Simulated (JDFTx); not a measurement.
**AlCu: geometry relaxation (part 2 of 2)**

Continued. System: AlCu (Pm-3m, 2 atoms in the cell). Method: Kohn-Sham DFT of a periodic cell, TPSS, SG15-PBE-1.2, no spin polarisation (JDFTx 1.7.0 (patched build)); cutoff 1360.57 eV, 3×3×3 k-mesh, fermi-dirac of 0.05 eV. The structure derives from a Materials Project entry. The settings are looser than a standard set-up, so the numbers are not reference values.

Geometry of the input (Å; fractional positions):
```
2.9975  0.0000  0.0000
0.0000  2.9975  0.0000
0.0000  0.0000  2.9975
Cu 0.5000  0.5000  0.5000
Al 0.0000  0.0000  0.0000
```

The program's output, continued
```
-------- Electronic minimization -----------
Will mix electronic and kinetic density at each iteration.
	FillingsUpdate:  mu: +0.559230285  nElectrons: 30.000000
	FillingsUpdate:  mu: +0.552554686  nElectrons: 30.000000
SCF: Cycle:  0   F: -251.695838997640436   dF: +1.662e-03   |Residual|: 5.159e-01   |deigs|: 4.051e-05
	FillingsUpdate:  mu: +0.558719821  nElectrons: 30.000000
SCF: Cycle:  1   F: -251.696860667161502   dF: -1.022e-03   |Residual|: 2.448e-01   |deigs|: 1.377e-02
	FillingsUpdate:  mu: +0.555413025  nElectrons: 30.000000
SCF: Cycle:  2   F: -251.698362045851866   dF: -1.501e-03   |Residual|: 8.136e-02   |deigs|: 7.141e-03
	FillingsUpdate:  mu: +0.555863614  nElectrons: 30.000000
SCF: Cycle:  3   F: -251.698408787541041   dF: -4.674e-05   |Residual|: 1.372e-02   |deigs|: 1.263e-03
	FillingsUpdate:  mu: +0.555870877  nElectrons: 30.000000
SCF: Cycle:  4   F: -251.698409593247703   dF: -8.057e-07   |Residual|: 5.736e-03   |deigs|: 8.430e-05
	FillingsUpdate:  mu: +0.555903118  nElectrons: 30.000000
SCF: Cycle:  5   F: -251.698409959630425   dF: -3.664e-07   |Residual|: 1.800e-03   |deigs|: 7.032e-05
	FillingsUpdate:  mu: +0.555903574  nElectrons: 30.000000
SCF: Cycle:  6   F: -251.698409983458959   dF: -2.383e-08   |Residual|: 1.851e-03   |deigs|: 6.962e-06
	FillingsUpdate:  mu: +0.555895040  nElectrons: 30.000000
SCF: Cycle:  7   F: -251.698410000806859   dF: -1.735e-08   |Residual|: 2.210e-04   |deigs|: 2.362e-05
	FillingsUpdate:  mu: +0.555894081  nElectrons: 30.000000
SCF: Cycle:  8   F: -251.698410002804167   dF: -1.997e-09   |Residual|: 2.026e-04   |deigs|: 4.299e-06
	FillingsUpdate:  mu: +0.555892745  nElectrons: 30.000000
SCF: Cycle:  9   F: -251.698410003570160   dF: -7.660e-10   |Residual|: 8.024e-05   |deigs|: 2.959e-06
	FillingsUpdate:  mu: +0.555892740  nElectrons: 30.000000
SCF: Cycle: 10   F: -251.698410003708545   dF: -1.384e-10   |Residual|: 5.857e-05   |deigs|: 9.083e-07
SCF: Converged (|Delta E|<1.000000e-09 for 2 iters).

Setting wave functions to eigenvectors of Hamiltonian
# Lattice vectors:
R =
[      5.67786            0            0  ]
[            0      5.67786            0  ]
[            0            0      5.67786  ]
unit cell volume = 183.043

# Strain tensor in Cartesian coordinates:
[   0.00236283            0            0  ]
[            0   0.00236283            0  ]
[            0            0   0.00236283  ]

# Stress tensor in Cartesian coordinates [Eh/a0^3]:
[ -0.000113345            0            0  ]
[            0 -0.000113345            0  ]
[            0            0 -0.000113345  ]

# Ionic positions in lattice coordinates:
ion Cu   0.500000000000000   0.500000000000000   0.500000000000000 1
ion Al  -0.000000000000000  -0.000000000000000  -0.000000000000000 1

# Forces in Cartesian coordinates:
force Cu  -0.000000000000000  -0.000000000000000   0.000000000000000 1
force Al   0.000000000000000   0.000000000000000   0.000000000000000 1

# Energy components:
   Eewald =     -149.9498088914410516
       EH =       77.6425201094230886
     Eloc =     -190.1226996019350111
      Enl =      -76.9857106715691941
      Exc =      -25.1563512364521280
       KE =      112.8750656727787316
-------------------------------------
     Etot =     -251.6969846191955469
       TS =        0.0014253845129981
-------------------------------------
        F =     -251.6984100037085454

LatticeMinimize: Iter:   1  F: -251.698410003708545  |grad|_K:  6.344e-03  alpha:  3.000e+00  linmin: -1.000e+00

-------- Electronic minimization -----------
Will mix electronic and kinetic density at each iteration.
	FillingsUpdate:  mu: +0.555892740  nElectrons: 30.000000
	FillingsUpdate:  mu: +0.513868946  nElectrons: 30.000000
SCF: Cycle:  0   F: -251.607712935456334   dF: +5.112e-02   |Residual|: 3.265e+00   |deigs|: 1.808e-03
	FillingsUpdate:  mu: +0.550850692  nElectrons: 30.000000
SCF: Cycle:  1   F: -251.646321439159266   dF: -3.861e-02   |Residual|: 1.368e+00   |deigs|: 8.398e-02
	FillingsUpdate:  mu: +0.528988121  nElectrons: 30.000000
[... 9 further cycles ...]
SCF: Cycle: 11   F: -251.698735541791365   dF: -1.200e-10   |Residual|: 1.500e-04   |deigs|: 1.085e-06
	FillingsUpdate:  mu: +0.533798147  nElectrons: 30.000000
SCF: Cycle: 12   F: -251.698735542253303   dF: -4.619e-10   |Residual|: 1.414e-05   |deigs|: 3.326e-06
SCF: Converged (|Delta E|<1.000000e-09 for 2 iters).

Setting wave functions to eigenvectors of Hamiltonian
# Lattice vectors:
R =
[      5.73766            0            0  ]
[            0      5.73766            0  ]
[            0            0      5.73766  ]
unit cell volume = 188.888

# Strain tensor in Cartesian coordinates:
[    0.0129208            0            0  ]
[            0    0.0129208            0  ]
[            0            0    0.0129208  ]

# Stress tensor in Cartesian coordinates [Eh/a0^3]:
[  4.23312e-07            0            0  ]
[            0  4.23312e-07            0  ]
[            0            0  4.23312e-07  ]

# Ionic positions in lattice coordinates:
ion Cu   0.500000000000000   0.500000000000000   0.500000000000000 1
ion Al  -0.000000000000000  -0.000000000000000  -0.000000000000000 1

# Forces in Cartesian coordinates:
force Cu   0.000000000000000  -0.000000000000000   0.000000000000000 1
force Al   0.000000000000000  -0.000000000000000   0.000000000000000 1

# Energy components:
   Eewald =     -148.3868359478179286
       EH =       78.6627191163932622
     Eloc =     -192.6862114765198157
      Enl =      -76.9856546902114331
      Exc =      -25.1408211076527444
       KE =      112.8392076686786822
-------------------------------------
     Etot =     -251.6975964371300165
       TS =        0.0011391051232765
-------------------------------------
        F =     -251.6987355422533028

LatticeMinimize: Iter:   2  F: -251.698735542253303  |grad|_K:  2.445e-05  alpha:  1.000e+00  linmin:  1.000e+00

-------- Electronic minimization -----------
Will mix electronic and kinetic density at each iteration.
	FillingsUpdate:  mu: +0.533798147  nElectrons: 30.000000
	FillingsUpdate:  mu: +0.533963121  nElectrons: 30.000000
SCF: Cycle:  0   F: -251.698734021206235   dF: +9.919e-07   |Residual|: 1.244e-02   |deigs|: 2.283e-08
	FillingsUpdate:  mu: +0.533809397  nElectrons: 30.000000
SCF: Cycle:  1   F: -251.698734731198357   dF: -7.100e-07   |Residual|: 5.377e-03   |deigs|: 3.329e-04
	FillingsUpdate:  mu: +0.533888398  nElectrons: 30.000000
[... 3 further cycles ...]
SCF: Cycle:  5   F: -251.698735547622050   dF: -2.779e-10   |Residual|: 2.223e-05   |deigs|: 2.782e-06
	FillingsUpdate:  mu: +0.533877893  nElectrons: 30.000000
SCF: Cycle:  6   F: -251.698735547649818   dF: -2.777e-11   |Residual|: 1.929e-05   |deigs|: 1.735e-07
SCF: Converged (|Delta E|<1.000000e-09 for 2 iters).

Setting wave functions to eigenvectors of Hamiltonian
# Lattice vectors:
R =
[      5.73744            0            0  ]
[            0      5.73744            0  ]
[            0            0      5.73744  ]
unit cell volume = 188.866

# Strain tensor in Cartesian coordinates:
[    0.0128822            0            0  ]
[            0    0.0128822            0  ]
[            0            0    0.0128822  ]

# Stress tensor in Cartesian coordinates [Eh/a0^3]:
[  1.33285e-07            0            0  ]
[            0  1.33285e-07            0  ]
[            0            0  1.33285e-07  ]

# Ionic positions in lattice coordinates:
ion Cu   0.500000000000000   0.500000000000000   0.500000000000000 1
ion Al   0.000000000000000  -0.000000000000000  -0.000000000000000 1

# Forces in Cartesian coordinates:
force Cu   0.000000000000000   0.000000000000000   0.000000000000000 1
force Al  -0.000000000000000   0.000000000000000   0.000000000000000 1

# Energy components:
   Eewald =     -148.3924916164942260
       EH =       78.6590356675631028
     Eloc =     -192.6769446212673529
      Enl =      -76.9856538181750523
      Exc =      -25.1408784860066064
       KE =      112.8393371755925187
-------------------------------------
     Etot =     -251.6975956987876089
       TS =        0.0011398488622167
-------------------------------------
        F =     -251.6987355476498180

LatticeMinimize: Iter:   3  F: -251.698735547649818  |grad|_K:  7.697e-06  alpha:  1.000e+00  linmin: -1.000e+00

-------- Electronic minimization -----------
Will mix electronic and kinetic density at each iteration.
	FillingsUpdate:  mu: +0.533877893  nElectrons: 30.000000
	FillingsUpdate:  mu: +0.533946465  nElectrons: 30.000000
SCF: Cycle:  0   F: -251.698735285043966   dF: +1.707e-07   |Residual|: 5.154e-03   |deigs|: 3.905e-09
	FillingsUpdate:  mu: +0.533882713  nElectrons: 30.000000
SCF: Cycle:  1   F: -251.698735408636963   dF: -1.236e-07   |Residual|: 2.221e-03   |deigs|: 1.381e-04
	FillingsUpdate:  mu: +0.533915313  nElectrons: 30.000000
[... 2 further cycles ...]
SCF: Cycle:  4   F: -251.698735547286759   dF: -2.052e-10   |Residual|: 7.223e-05   |deigs|: 2.019e-06
	FillingsUpdate:  mu: +0.533910941  nElectrons: 30.000000
SCF: Cycle:  5   F: -251.698735547331665   dF: -4.491e-11   |Residual|: 9.710e-06   |deigs|: 1.183e-06
SCF: Converged (|Delta E|<1.000000e-09 for 2 iters).

Setting wave functions to eigenvectors of Hamiltonian
LatticeMinimize: 	Wolfe criterion not satisfied: alpha: 1  (E-E0)/|gdotd0|: 0.267274  gdotd/gdotd0: -0.407296 (taking cubic step)

-------- Electronic minimization -----------
Will mix electronic and kinetic density at each iteration.
	FillingsUpdate:  mu: +0.533910941  nElectrons: 30.000000
	FillingsUpdate:  mu: +0.533860325  nElectrons: 30.000000
SCF: Cycle:  0   F: -251.698735408903332   dF: +8.807e-08   |Residual|: 3.775e-03   |deigs|: 2.133e-09
	FillingsUpdate:  mu: +0.533906733  nElectrons: 30.000000
SCF: Cycle:  1   F: -251.698735475318955   dF: -6.642e-08   |Residual|: 1.611e-03   |deigs|: 1.006e-04
	FillingsUpdate:  mu: +0.533883097  nElectrons: 30.000000
[... 2 further cycles ...]
SCF: Cycle:  4   F: -251.698735547695662   dF: -1.101e-10   |Residual|: 5.623e-05   |deigs|: 1.511e-06
	FillingsUpdate:  mu: +0.533886378  nElectrons: 30.000000
SCF: Cycle:  5   F: -251.698735547713227   dF: -1.756e-11   |Residual|: 6.548e-06   |deigs|: 8.786e-07
SCF: Converged (|Delta E|<1.000000e-09 for 2 iters).

Setting wave functions to eigenvectors of Hamiltonian
# Lattice vectors:
R =
[      5.73742            0            0  ]
[            0      5.73742            0  ]
[            0            0      5.73742  ]
unit cell volume = 188.864

# Strain tensor in Cartesian coordinates:
[    0.0128781            0            0  ]
[            0    0.0128781            0  ]
[            0            0    0.0128781  ]

# Stress tensor in Cartesian coordinates [Eh/a0^3]:
[ -2.44713e-08            0            0  ]
[            0 -2.44713e-08            0  ]
[            0            0 -2.44713e-08  ]

# Ionic positions in lattice coordinates:
ion Cu   0.500000000000000   0.500000000000000   0.500000000000000 1
ion Al   0.000000000000000  -0.000000000000000  -0.000000000000000 1

# Forces in Cartesian coordinates:
force Cu  -0.000000000000000   0.000000000000000   0.000000000000000 1
force Al   0.000000000000000   0.000000000000000  -0.000000000000000 1

# Energy components:
   Eewald =     -148.3930870963848463
       EH =       78.6586281847089026
     Eloc =     -192.6759491918624860
      Enl =      -76.9856392299296886
      Exc =      -25.1408821214389135
       KE =      112.8393338339760419
-------------------------------------
     Etot =     -251.6975956209309686
       TS =        0.0011399267822533
-------------------------------------
        F =     -251.6987355477132269

LatticeMinimize: Iter:   4  F: -251.698735547713227  |grad|_K:  1.413e-06  alpha:  2.546e-01  linmin:  1.000e+00
LatticeMinimize: Converged (|Delta F|<1.000000e-06 for 2 iters).

Dumping 'run.eigStats' ...
	eMin: -3.673181 at state 0 ( [ +0.000000 +0.000000 +0.000000 ] spin 0 )
	HOMO: +0.532078 at state 2 ( [ +0.000000 +0.333333 +0.333333 ] spin 0 )
	mu  : +0.533886
	LUMO: +0.541388 at state 3 ( [ +0.333333 +0.333333 +0.333333 ] spin 0 )
	eMax: +1.235541 at state 3 ( [ +0.333333 +0.333333 +0.333333 ] spin 0 )
	HOMO-LUMO gap: +0.009309
	Optical gap  : +0.141623 at state 3 ( [ +0.333333 +0.333333 +0.333333 ] spin 0 )
Done!
```

Trajectory as extended XYZ (Å, eV, eV/Å), 5 frames, from step=0 to step=4
```
2
Lattice="2.9975 0.0000 0.0000 0.0000 2.9975 0.0000 0.0000 0.0000 2.9975" Properties=species:S:1:pos:R:3:forces:R:3 step=0 energy=-6849.05823
Cu    1.4988    1.4988    1.4988    0.0000   0.0000   0.0000
Al    0.0000    0.0000    0.0000    0.0000   0.0000   0.0000
2
Lattice="3.0046 0.0000 0.0000 0.0000 3.0046 0.0000 0.0000 0.0000 3.0046" Properties=species:S:1:pos:R:3:forces:R:3 step=1 energy=-6849.06265
Cu    1.5023    1.5023    1.5023    0.0000   0.0000   0.0000
Al    0.0000    0.0000    0.0000    0.0000   0.0000   0.0000
2
Lattice="3.0362 0.0000 0.0000 0.0000 3.0362 0.0000 0.0000 0.0000 3.0362" Properties=species:S:1:pos:R:3:forces:R:3 step=2 energy=-6849.07151
Cu    1.5181    1.5181    1.5181    0.0000   0.0000   0.0000
Al    0.0000    0.0000    0.0000    0.0000   0.0000   0.0000
2
Lattice="3.0361 0.0000 0.0000 0.0000 3.0361 0.0000 0.0000 0.0000 3.0361" Properties=species:S:1:pos:R:3:forces:R:3 step=3 energy=-6849.07151
Cu    1.5181    1.5181    1.5181    0.0000   0.0000   0.0000
Al    0.0000    0.0000    0.0000    0.0000   0.0000   0.0000
2
Lattice="3.0361 0.0000 0.0000 0.0000 3.0361 0.0000 0.0000 0.0000 3.0361" Properties=species:S:1:pos:R:3:forces:R:3 step=4 energy=-6849.07151
Cu    1.5181    1.5181    1.5181    0.0000   0.0000   0.0000
Al    0.0000    0.0000    0.0000    0.0000   0.0000   0.0000
```

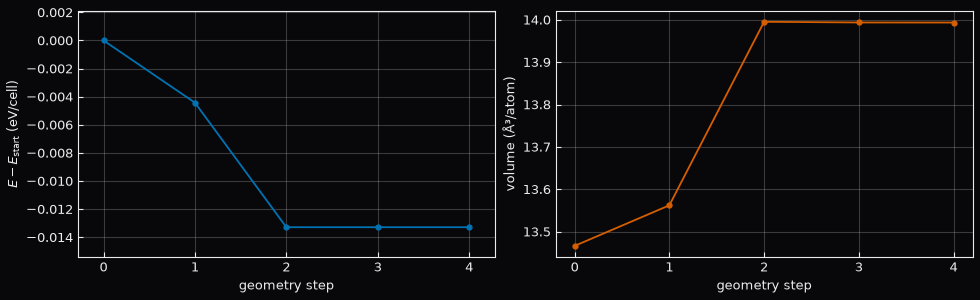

Progress of the relaxation, step by step (steps are counted from 0).

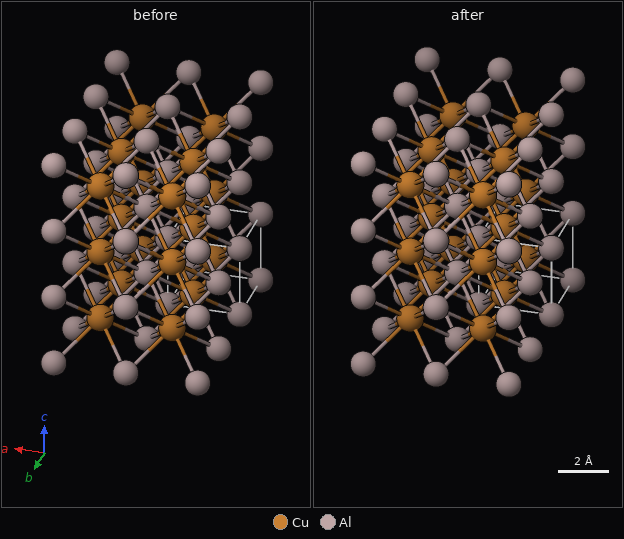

Before (left) and after (right) the relaxation, at one scale (ball-and-stick view of the cell of the calculation, repeated 2 × 3 × 3, seen at an oblique angle). Over 4 geometry steps the energy falls by 13.3 meV per cell of the calculation. All forces vanish by symmetry, so only the cell relaxes. The atoms keep their places relative to the cell (all moves are under 0.005 Å). Cell: a = b = c 2.998 → 3.036 Å (+1.3 %). Volume +3.9 %. Among the contacts that change: Cu1–Al2 2.596 → 2.629 Å. The space group stays Pm-3m (No. 221). (Atoms are counted from 1 in the order of the input.)

The command was `jdftx -c 1 -i AlCu.in -o AlCu.out`.
